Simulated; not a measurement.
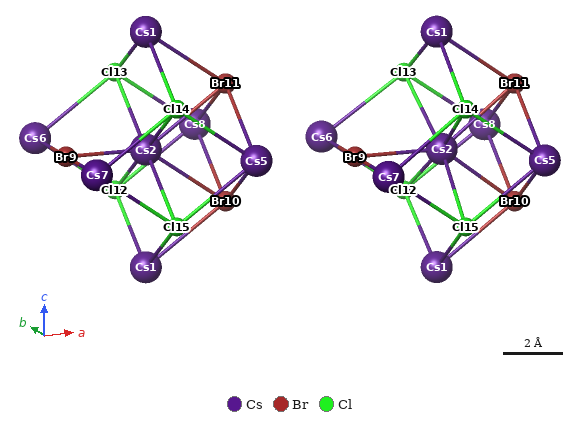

Two geometries of a defect cell of composition Cs8Br3Cl4 (cell charge +1) (started half-way along a vacancy jump, in the symmetry of that start), drawn at one scale. One is the start of a relaxation, the other its converged end. A ball-and-stick model of the atoms within 5.8 Å of the atom that moves most (axes of the conventional cell (2 times the calculation's cell) (origin shifted)), seen slightly off an axis. Lengths and directions refer to the drawn axes.

Level of theory: DFT PBEsol, scalar-relativistic, plane waves, PAW. Settings: plane-wave cutoff 420 eV; k-point mesh 4 × 4 × 4; occupations gaussian; smearing width 0.05 eV; no spin polarisation; atoms relaxed in a fixed cell; force threshold 0.02 eV/Å; at most 60 steps.

Q: Which geometry has the lower energy?

A: The right one is the relaxed one. The largest moves, 0.25 Å, are those of Cs2, Cs4, Cs6 and Cs7. Cs2 goes along +a. Br and Cl stay in place. The lattice vectors keep their values. Among the contacts that change: Cs2–Br9 2.943 → 3.197 Å, Cs2–Br10 3.604 → 3.400 Å, Cs1–Br10 3.604 → 3.548 Å. Bond angles that change, for instance: Cl12–Cs1–Cl14 180.0° → 177.8°. After 3 geometry steps the energy has fallen by 0.894 eV per cell of the calculation. The largest force component goes from 1.8 to 0.0027 eV/Å.

Limits of the set-up: the periodic images lie only 8.3 Å apart, so the values are limited by the cell's size; the cell is charged, on a uniform background, and energies carry no finite-size correction.

Timing: the PBEsol relaxation behind this (15 atoms in its input) took 2.5 min on 4 threads of Intel Xeon at 2.5 GHz (Skylake/Cascade Lake), with a peak memory of 1.7 GiB. Launch command: `dft run input.yaml --threads 4 --pin off --max-ram 9216MiB --backend cpu --events-out ev --progress --plain --runs-dir out`. The host was shared, so the time is rough. The program was a development build.
